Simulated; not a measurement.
**What a change does: single-point calculation on SiO2**

System: SiO2 (Imma, 12 atoms in the cell).
Method of run 1: Kohn-Sham DFT of a periodic cell, PBE, built-in PAW, no spin polarisation.

The structure derives from a Materials Project entry. Text and figures count atoms from 1; the logs count them from 0 in places.

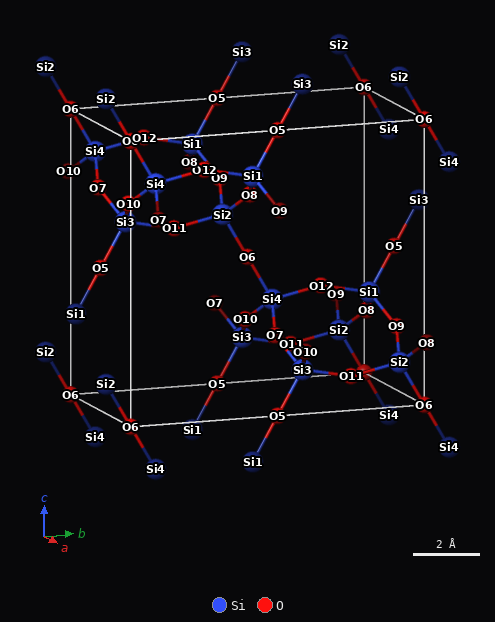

**Figure 1.** The structure as given in the input (ball-and-stick view of the cell 2 times as large as that of the calculation, set on its symmetry axes, seen slightly off an axis; neighbours outside the cell are drawn fainter; atoms are numbered from 1 in the order of the input). An atom can appear more than once, as a periodic image.

### Input file, run 1
```yaml
crystal:
  lattice:
    - [-2.62333646, 4.776753505, 4.441674725]
    - [2.62333646, -4.776753505, 4.441674725]
    - [2.62333646, 4.776753505, -4.441674725]
  atoms:
    - { symbol: Si, position: [0.26034098, 0.84494489, 0.41539609] }
    - { symbol: Si, position: [0.0704512, 0.15505511, 0.91539609] }
    - { symbol: Si, position: [0.73965902, 0.15505511, 0.58460391] }
    - { symbol: Si, position: [0.9295488, 0.84494489, 0.08460391] }
    - { symbol: O, position: [0.5, 0.0, 0.5] }
    - { symbol: O, position: [0.0, 0.0, 0.0] }
    - { symbol: O, position: [0.79317541, 0.0, 0.29317541] }
    - { symbol: O, position: [0.20682459, 0.5, 0.20682459] }
    - { symbol: O, position: [0.20682459, 0.0, 0.70682459] }
    - { symbol: O, position: [0.79317541, 0.5, 0.79317541] }
    - { symbol: O, position: [0.86931113, 0.11931113, 0.75] }
    - { symbol: O, position: [0.13068887, 0.88068887, 0.25] }
hamiltonian:
  xc: pbe
  pseudopotentials: { kind: paw }
kpoints:
  mp_grid: { grid: [4, 4, 4] }
scf:
  occupations: { method: fermi_dirac, width: 0.05 }
output:
  forces: true
  stress: true
  eigenvalues: true
```

Launched with:
```bash
dft run input.yaml --threads 4 --pin off --max-ram 11264MiB --backend cpu --events-out ev --progress --plain --runs-dir out
```

Hardware: 4 threads of Arm Neoverse V1, 24 GiB of memory available, shared host.

### Output, shortened to warnings, some set-up lines, iterations and results (run 1)
```
Basis set: ecut = 420 eV, 4321 PW (Γ), exchange–correlation on 96×96×96 points (8 copies of the dense FFT grid, shifted against one another)
Symmetry: 8 space group operations
k-points: 18 of 64
Initial density: superposition of atomic densities (neutral atoms: chi_scale 0, normalization atom), corrected by the library's trained network
[...]
SCF iter   1: F=—  HF=-7096.217703 eV  |F-HF|=—  |Δ(HF+E_count)|=         —  Δρ=1.71e-3  dr2=5.99e-3  ethr=1.77e-3  ⟨swp⟩=7.2  Hψ=4241  notcnv=0  defer=26
SCF iter   2: F=—  HF=-7096.219954 eV  |F-HF|=—  |Δ(HF+E_count)|=   2.25e-3  Δρ=6.26e-4  dr2=5.86e-4  ethr=9.36e-6  ⟨swp⟩=2.1  Hψ=1484  notcnv=0  defer=94
SCF iter   3: F=—  HF=-7096.220352 eV  |F-HF|=—  |Δ(HF+E_count)|=   3.98e-4  Δρ=2.65e-4  dr2=1.38e-4  ethr=9.15e-7  ⟨swp⟩=2.1  Hψ=1152  notcnv=0  defer=41
SCF iter   4: F=—  HF=-7096.220460 eV  |F-HF|=—  |Δ(HF+E_count)|=   1.09e-4  Δρ=7.23e-5  dr2=8.82e-6  ethr=2.16e-7  ⟨swp⟩=2.0  Hψ=1194  notcnv=0  defer=41
SCF iter   5: F=—  HF=-7096.220276 eV  |F-HF|=—  |Δ(HF+E_count)|=   1.84e-4  Δρ=3.08e-5  dr2=1.23e-6  ethr=1.38e-8  ⟨swp⟩=2.1  Hψ=1241  notcnv=0  defer=41
SCF iter   6: F=-7096.220276 eV  HF=-7096.220276 eV  |F-HF|=5.20e-8  |Δ(HF+E_count)|=   9.71e-8  Δρ=5.66e-6  dr2=4.14e-8  ethr=1.56e-10  ⟨swp⟩=9.7  Hψ=3927  notcnv=0
SCF 1 converged in 6 iterations: F = -7096.220276 eV  dr2 = 4.14e-8
SCF converged after 6 iterations
Free energy (F): -7096.220276 eV
Harris-Foulkes:  -7096.220276 eV  (|F-HF|=5.20e-8)
Internal energy: -7096.220276 eV  (E = F + TS)
E sigma→0 (E₀):  -7096.220276 eV
Fermi energy:    2.275857 eV
--- Per-component energies (eV) ---
  E_band       = -484.173946
  E_kinetic    = 1613.142446
  E_local      = -6077.616259  (includes V_loc(G=0)·N_el)
  E_nonlocal   = 481.383546
  E_hartree    = 2377.416418
  E_xc         = -816.863231
  E_vxc        = -948.106244  (∫ρ·V_xc dr)
  E_paw        = -3326.311121  (= ΣΔE_a)
  E_vpaw       = -307.835658  (= ΣTr[D̂ρ^β])
  E_aug_tail   = 0.020978  (compensation charges beyond the density's cutoff)
  E_ewald      = -1347.393053
  E_smearing   = -0.000000  (= −TS)
  E_closure    = -0.000000  (closes the sum)
  Σ components = -7096.220276   (vs F -7096.220276, Δ=0.00e0)
--- Forces (eV/Å), atoms counted from 1 ---
  atom   1  Si     0.00000000    -0.08639783    -0.04515587
  atom   2  Si     0.00000000    -0.08639783     0.04515587
  atom   3  Si     0.00000000     0.08639783     0.04515587
  atom   4  Si     0.00000000     0.08639783    -0.04515587
  atom   5  O      0.00000000    -0.00000000     0.00000000
  atom   6  O      0.00000000     0.00000000     0.00000000
  atom   7  O      0.00000000    -0.30455948    -0.00000000
  atom   8  O      0.00000000     0.30455948     0.00000000
  atom   9  O      0.00000000     0.30455948     0.00000000
  atom  10  O      0.00000000    -0.30455948    -0.00000000
  atom  11  O      0.00000000     0.00000000    -0.25386965
  atom  12  O      0.00000000     0.00000000     0.25386965
  max |Σ_I F_I| component: 1.11e-16 eV/Å
--- Stress (GPa, compression-positive) ---
        3.429850       0.000000       0.000000
        0.000000       3.369250       0.000000
        0.000000       0.000000       3.465726
  P = ⅓ Tr σ = 3.4216 GPa (34.216 kbar)
```

The input of run 2 differs as follows (lines with − go, lines with + come):
```diff
-  mp_grid: { grid: [4, 4, 4] }
+  mp_grid: { grid: [6, 6, 6] }
+basis:
+  ecutwfc: "350 eV"
```

How does run 2 compare with run 1?

The free energy of run 2 is 59.1 meV per atom higher, the joint effect of these numerical settings. The SCF takes 7 iterations against 6. The irreducible k-points go from 18 to 46. The plane waves at Γ go from 4321 to 3307. On the same kind of shared host run 2 took about 1.7 times as long.

### Output, shortened to warnings, some set-up lines, iterations and results (run 2)
```
Warning: basis.ecutwfc = 350 eV is below the records' recommended 420 eV, and the density's cutoff is lower with it unless basis.ecutrho_ratio is high enough to keep the records' density cutoff: compare with a run at a higher cutoff
Basis set: ecut = 350 eV, 3307 PW (Γ), exchange–correlation on 90×90×90 points (8 copies of the dense FFT grid, shifted against one another)
Symmetry: 8 space group operations
k-points: 46 of 216
Initial density: superposition of atomic densities (neutral atoms: chi_scale 0, normalization atom), corrected by the library's trained network
[...]
SCF iter   1: F=—  HF=-7095.506099 eV  |F-HF|=—  |Δ(HF+E_count)|=         —  Δρ=5.29e-3  dr2=1.97e-2  ethr=1.77e-3  ⟨swp⟩=7.0  Hψ=10703  notcnv=0  defer=67
SCF iter   2: F=—  HF=-7095.508622 eV  |F-HF|=—  |Δ(HF+E_count)|=   2.52e-3  Δρ=1.99e-3  dr2=2.14e-3  ethr=3.08e-5  ⟨swp⟩=2.1  Hψ=3791  notcnv=0  defer=255
SCF iter   3: F=—  HF=-7095.510308 eV  |F-HF|=—  |Δ(HF+E_count)|=   1.69e-3  Δρ=9.82e-4  dr2=4.03e-4  ethr=3.35e-6  ⟨swp⟩=2.9  Hψ=3041  notcnv=0  defer=117
SCF iter   4: F=—  HF=-7095.510941 eV  |F-HF|=—  |Δ(HF+E_count)|=   6.33e-4  Δρ=9.96e-5  dr2=1.48e-5  ethr=6.29e-7  ⟨swp⟩=2.0  Hψ=2984  notcnv=0  defer=117
SCF iter   5: F=—  HF=-7095.510878 eV  |F-HF|=—  |Δ(HF+E_count)|=   6.23e-5  Δρ=3.98e-5  dr2=2.23e-6  ethr=2.31e-8  ⟨swp⟩=2.0  Hψ=3183  notcnv=0  defer=117
SCF iter   6: F=—  HF=-7095.510879 eV  |F-HF|=—  |Δ(HF+E_count)|=   1.55e-7  Δρ=9.47e-6  dr2=1.60e-7  ethr=3.48e-9  ⟨swp⟩=2.0  Hψ=2722  notcnv=0  defer=117
SCF iter   7: F=-7095.510879 eV  HF=-7095.510879 eV  |F-HF|=6.38e-10  |Δ(HF+E_count)|=   7.70e-8  Δρ=2.18e-6  dr2=8.28e-9  ethr=1.56e-10  ⟨swp⟩=10.9  Hψ=8546  notcnv=0
SCF 1 converged in 7 iterations: F = -7095.510879 eV  dr2 = 8.28e-9
SCF converged after 7 iterations
Free energy (F): -7095.510879 eV
Harris-Foulkes:  -7095.510879 eV  (|F-HF|=6.38e-10)
Internal energy: -7095.510879 eV  (E = F + TS)
E sigma→0 (E₀):  -7095.510879 eV
Fermi energy:    2.289925 eV
--- Per-component energies (eV) ---
  E_band       = -484.547200
  E_kinetic    = 1621.220464
  E_local      = -6077.289895  (includes V_loc(G=0)·N_el)
  E_nonlocal   = 474.170881
  E_hartree    = 2376.973987
  E_xc         = -819.044385
  E_vxc        = -950.918265  (∫ρ·V_xc dr)
  E_paw        = -3324.177647  (= ΣΔE_a)
  E_vpaw       = -305.709365  (= ΣTr[D̂ρ^β])
  E_aug_tail   = 0.028768  (compensation charges beyond the density's cutoff)
  E_ewald      = -1347.393053
  E_smearing   = -0.000000  (= −TS)
  E_closure    = -0.000000  (closes the sum)
  Σ components = -7095.510879   (vs F -7095.510879, Δ=0.00e0)
--- Forces (eV/Å), atoms counted from 1 ---
  atom   1  Si     0.00000000    -0.08886809    -0.04567655
  atom   2  Si     0.00000000    -0.08886809     0.04567655
  atom   3  Si     0.00000000     0.08886809     0.04567655
  atom   4  Si     0.00000000     0.08886809    -0.04567655
  atom   5  O      0.00000000     0.00000000     0.00000000
  atom   6  O      0.00000000     0.00000000     0.00000000
  atom   7  O      0.00000000    -0.30133241    -0.00000000
  atom   8  O     -0.00000000     0.30133241    -0.00000000
  atom   9  O      0.00000000     0.30133241    -0.00000000
  atom  10  O     -0.00000000    -0.30133241     0.00000000
  atom  11  O      0.00000000     0.00000000    -0.25466527
  atom  12  O      0.00000000     0.00000000     0.25466527
  max |Σ_I F_I| component: 2.17e-19 eV/Å
--- Stress (GPa, compression-positive) ---
        3.355031       0.000000       0.000000
        0.000000       3.291611       0.000000
        0.000000       0.000000       3.387739
  P = ⅓ Tr σ = 3.3448 GPa (33.448 kbar)
```

### The two runs side by side

| quantity | run 1 | run 2 |
| --- | --- | --- |
| outcome | converged | converged |
| free energy per atom (eV) | −591.3517 | −591.2926 |
| gap on the mesh (eV) | 5.49 | 5.48 |
| pressure (GPa) | 3.42 | 3.34 |
| largest force (eV/Å) | 0.305 | 0.301 |
| SCF iterations | 6 | 7 |
| irreducible k-points | 18 | 46 |
| plane waves at Γ | 4321 | 3307 |
| wall time (shared host) | 2.9 s | 5 s |

For run 2: Warnings: the cutoff is below the recommended one.
